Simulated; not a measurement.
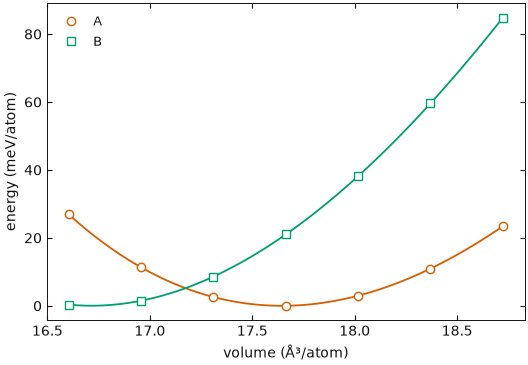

The figure compares two calculations of the energy against volume, each curve from its own zero. The first is for TiAs, space group P6_3/mmc (No. 194).

The cell holds 4 atoms.

How it was computed, with an electronic-structure code: plane-wave DFT, no spin polarisation; energies at scaled volumes of the given cell, shape and fractions fixed, counted from the fit's minimum, third-order Birch-Murnaghan fit. Level: LDA.

```csv
setting,value
k mesh,8×8×5
occupations,Fermi–Dirac
smearing width,0.05 eV
potentials,built-in PAW
wave cutoff,420 eV
density cutoff,1680 eV
```

In the second, the level changes from LDA to r2SCAN. The second calculation uses wave cutoff 500.0 eV.

Which of A and B is the second calculation, and what did the change do?

A. The equilibrium volume rises from 16.71 to 17.64 Å³/atom (+5.6 %) and the bulk modulus falls from 138 to 126 GPa (−8.7 %).

For both, limits of the calculation: the atomic fractions, and in a volume scan the shape, are frozen while scaling, which makes layered, chain and framework solids too stiff.

V0 and the bulk modulus come from third-order Birch–Murnaghan fits.

Wall-clock times with 4 atoms in the input: LDA single point (7 runs), 2.4 to 3.4 s each; r2SCAN single point (7 runs), 4.7 to 8.7 s each; LDA equation of state, 20 s; r2SCAN equation of state, 48 s. They ran on 2 threads of Intel Xeon at 2.7 GHz. The times give a sense of scale, and aren't a controlled comparison. The hosts were shared with other jobs. The program was a development build.
